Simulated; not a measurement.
Consider C.

```
C
1.0
     4.20655    0.00000    0.00000
     0.00000    8.66743    0.00000
     0.00000    0.00000    2.48566
C
16
Direct
  0.31494 0.66665 0.00000
  0.81494 0.16665 0.00000
  0.18506 0.83335 0.00000
  0.68506 0.33335 0.00000
  0.18506 0.16665 0.00000
  0.68506 0.66665 0.00000
  0.31494 0.33335 0.00000
  0.81494 0.83335 0.00000
  0.31532 0.91076 0.50000
  0.81532 0.41076 0.50000
  0.18468 0.58924 0.50000
  0.68468 0.08924 0.50000
  0.18468 0.41076 0.50000
  0.68468 0.91076 0.50000
  0.31532 0.08924 0.50000
  0.81532 0.58924 0.50000
```

Space group Cmmm; a cell that goes back to a database of computed crystals (as listed there, or changed since), not necessarily the ambient phase.

All numbers below come from DFT LDA, scalar-relativistic, plane waves, PAW.

Q: What can the converged valence pseudo-density and electron localisation function tell about the bonding?

A: C–C (1.54 Å): ρ is about 1.6 e/Å³ halfway; the ELF peaks at about 0.95 between the atoms: localised, covalent bonding.
C–C (1.56 Å): the density is about 1.6 e/Å³ at the midpoint; the ELF peaks at about 0.95 between the atoms, as expected for a shared electron pair.

Q: Does the calculation give a band gap?

A: It is gapped, with a Kohn–Sham gap of 3.1 eV on the k-point mesh (the band edges may lie off the mesh, which would make the gap smaller).

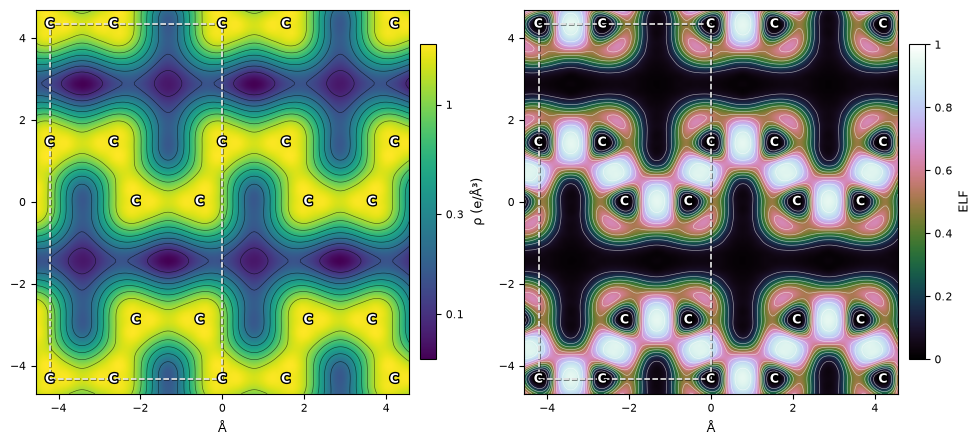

Computed valence pseudo-density and electron localisation function on the (001) plane of the conventional cell, in this order. 

The density is the valence pseudo-density of a PAW calculation; it isn't the true density close to the nuclei.

Run time: a run of the LDA single point behind this (8 atoms in its input) took 7.6 s (wall time) on 2 threads of Intel Xeon at 2.5 GHz (Skylake/Cascade Lake), with a peak memory of 0.37 GiB. The command was `dft run input.yaml --threads 2 --pin off --max-ram 5120MiB --backend cpu --events-out ev --progress --plain --runs-dir out`. The host was shared with other jobs. The program was a development build.
